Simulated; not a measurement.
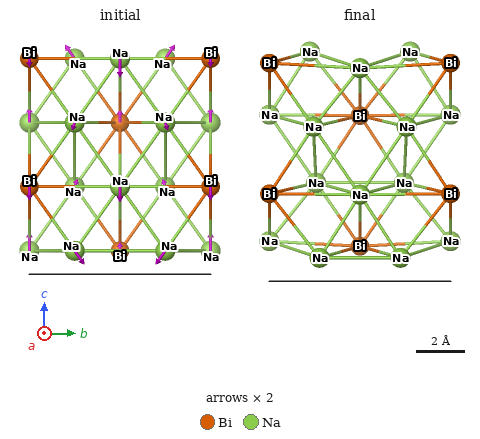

The structure of a slab of composition Na₃Bi (cut from the Fm-3m phase) before (left) and after (right) a relaxation, at one scale. The purple arrows give the displacements, magnified 2 times.

A ball-and-stick model of the cell of the calculation, outlined in the plane, without the vacuum, seen along the a axis.

The slab is the (1 1 0) face of Na3Bi.

These are results of DFT PBE, scalar-relativistic, plane waves, PAW, not measurements. (plane-wave cutoff 420 eV; k-point mesh 7 × 5 × 1; occupations gaussian; smearing width 0.1 eV; no spin polarisation; dipole correction; atoms relaxed in a fixed cell; force threshold 0.02 eV/Å; at most 60 steps)

### What changed between the two?

The largest moves relative to the layer's centre, 0.41 Å, are those of Na atoms. By element the largest moves are Na 0.41 Å, Bi 0.30 Å. The lattice vectors keep their values. Near-neighbour distances that change, for instance: Bi–Na 3.846 → 4.320 Å, Bi–Na 3.846 → 3.384 Å, Na–Na 3.846 → 3.430 Å, Bi–Na 3.846 → 3.493 Å. After 5 accepted moves (6 points after the start) the energy has fallen by 0.492 eV per cell of the calculation. The largest force component goes from 0.45 to 0.011 eV/Å. 1 step only repeated the SCF at the same geometry. The run took 4.5 min on 4 threads of Arm Neoverse V1, on a shared host, peak memory 2.5 GiB.
